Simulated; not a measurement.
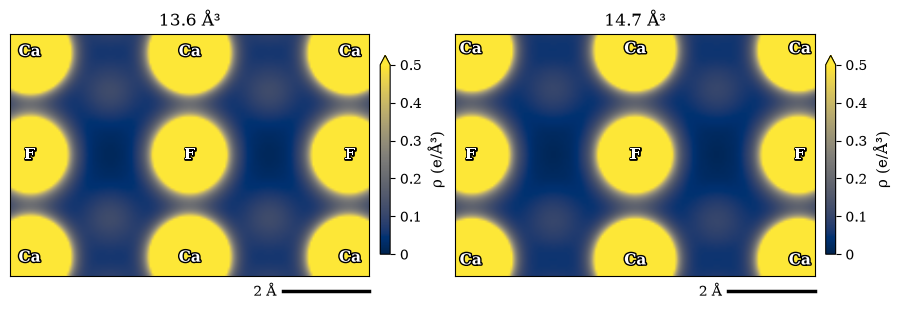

CaF2. The valence electron density of cells scaled evenly to different volumes (given per atom above each panel), on the (011) plane of each (indices in the axes of the cell below), at one length scale and on one colour scale.

A structure from a database of computed crystals, not necessarily the ambient phase.

Level of theory: Kohn-Sham DFT of a periodic cell, r2SCAN, built-in PAW.

In a PAW calculation such maps are meaningful between the atoms, not at the nuclei.

The largest cell:

```xyz
3
Lattice="3.7989 0.0000 0.0000 0.0000 3.7989 0.0000 0.0000 0.0000 3.0627" Properties=species:S:1:pos:R:3 pbc="T T T"
Ca    0.0000    0.0000    1.5313
F     1.8995    0.0000    0.0000
F     0.0000    1.8995    0.0000
```

| volume (Å³/atom) | Ca–F contact in the plane (Å) | ρ at its midpoint (e/Å³) | pressure (GPa) | gap on the mesh (eV) | 
| --- | --- | --- | --- | --- |
| 13.60 | 2.376 | 0.215 | −0.1 | 5.87 | 
| 13.88 | 2.392 | ? | ? | ? | 
| 14.73 | 2.440 | 0.183 | −5.9 | 5.85 | 

### Estimate the missing row, and compare with the calculation.

Over the known rows ln ρ falls by 2.52 per Å of Ca–F distance (the line through the two), which gives 0.207 e/Å³ at 2.392 Å; the calculation gives 0.207 e/Å³. For the pressure, a straight line in volume between the neighbouring rows gives −1.5 GPa; the calculation gives −1.8. For the gap on the mesh, a straight line in volume between the neighbouring rows gives 5.87 eV; the calculation gives 5.87.

Cost: 3 timed runs behind this (r2SCAN single point; inputs of 3 atoms) took 4.2 to 5.1 s of wall time each, on one thread of Intel Xeon at 2.3 GHz. Launch command: `dft run input.yaml --threads 1 --pin off --max-ram 3584MiB --backend cpu --events-out ev --progress --plain --runs-dir out`. The hosts were shared with other jobs. The program was a development build.
